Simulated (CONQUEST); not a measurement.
System: SrN₂, space group I4/mmm (No. 139).

Structure:
```yaml
crystal:
  lattice:
    - [3.81104, 0.00000, 0.00000]
    - [0.00000, 3.81104, 0.00000]
    - [0.00000, 0.00000, 6.29007]
  atoms:
    - { symbol: Sr, position: [0.00000, 0.00000, 0.00000] }
    - { symbol: Sr, position: [0.50000, 0.50000, 0.50000] }
    - { symbol: N, position: [0.00000, 0.00000, 0.40071] }
    - { symbol: N, position: [0.50000, 0.50000, 0.90071] }
    - { symbol: N, position: [0.00000, 0.00000, 0.59929] }
    - { symbol: N, position: [0.50000, 0.50000, 0.09929] }
```

Method: DFT in numerical atomic orbitals with pseudopotentials, no spin polarisation; energies at scaled volumes of the given cell, shape and fractions fixed, counted from the fit's minimum, third-order Birch-Murnaghan fit (CONQUEST 1.3). Level: PBE.

k mesh 7×7×4; occupations Fermi–Dirac; smearing width 0.05 eV; potentials PseudoDojo NC PBE; program settings basis DZP, grid points 40,40,72.

What does the calculation give for the energy and pressure against volume? The volume takes the values 14.31, 14.62, 14.92, 15.23, 15.53, 15.84, 16.14 Å³/atom.

A third-order Birch–Murnaghan fit gives V0 = 15.82 Å³/atom, B0 = 92.2 GPa and B′ = 5.8. The energy is 51.97 meV/atom at volume 14.31 Å³/atom and 1.74 meV/atom at 16.14 Å³/atom; the lowest computed point is at volume 15.84 Å³/atom (0.01 meV/atom), and no other minimum shows. The pressure falls from 12.18 GPa at volume 14.31 Å³/atom to −1.83 GPa at 16.14 Å³/atom, and changes sign near 15.83 Å³/atom.

| volume (Å³/atom) | energy (meV/atom) | pressure (GPa) |
| --- | --- | --- |
| 14.31 | 51.97 | 12.18 |
| 14.62 | 31.73 | 9.17 |
| 14.92 | 16.74 | 6.44 |
| 15.23 | 7.00 | 3.97 |
| 15.53 | 1.67 | 1.73 |
| 15.84 | 0.01 | −0.03 |
| 16.14 | 1.74 | −1.83 |

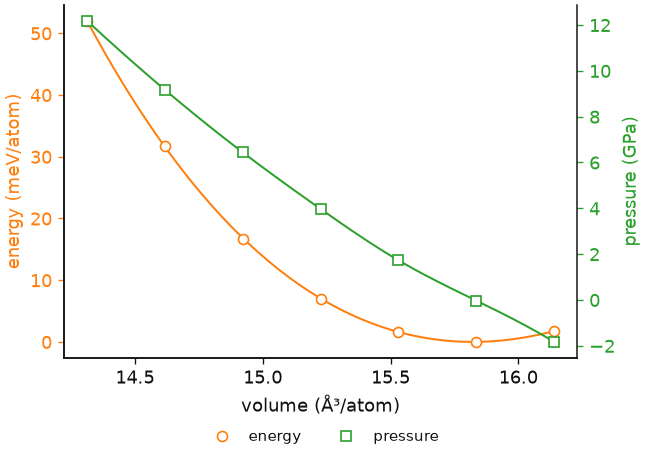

Caveats: shape and atomic fractions are frozen while scaling, which makes layered, chain and framework solids too stiff.

Run time: the PBE equation of state behind this took 12 min (wall time) on one thread of Intel Xeon 6975P-C (Granite Rapids). The host was shared, so the time is rough.
